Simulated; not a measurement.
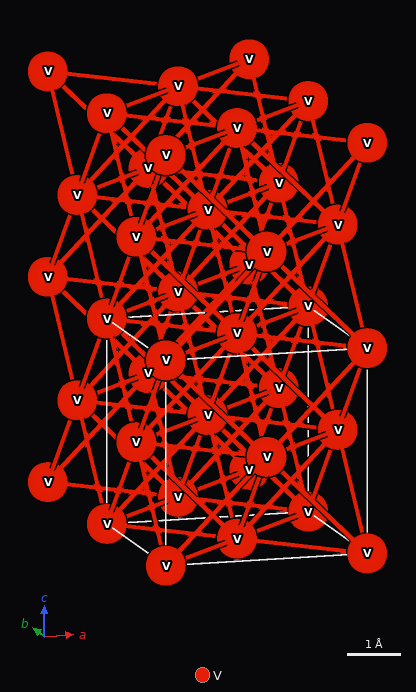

The starting point is a symmetric starting cell of V (made from another compound by putting V in place of Ta). A ball-and-stick model of the conventional cell (4 times the calculation's cell), repeated 1 × 2 × 2 with one cell outlined, seen slightly off an axis. Lengths and directions refer to the drawn axes.

All numbers below come from an electronic-structure code, DFT PBE, scalar-relativistic, plane waves, PAW. (plane-wave cutoff 420 eV; k-point mesh 18 × 18 × 18; occupations gaussian; smearing width 0.1 eV; no spin polarisation)

Now this is done to it. All lengths are scaled by +1.2 % (volume +3.6 %), the atoms keeping their fractional coordinates. No relaxation follows. The starting cell wasn't computed here and needn't be at equilibrium, so the pressure needn't be due to the change alone.

Q: What does the calculation give for the changed structure?

A: The pressure is −19.8 GPa (not all of it need come from the change, since the unchanged cell can be under pressure at this level too). All forces vanish by symmetry. Among the bonded contacts that change: V–V 2.805 → 2.838 Å. The space group stays Fm-3m (No. 225).

The PBE single point behind this took 3.3 s of wall time on one thread (processor not recorded). Launch command: `dft run input.yaml --threads 1 --pin off --max-ram 1331MiB --backend cpu --events-out ev --progress --plain --runs-dir out`. The program was a development build.
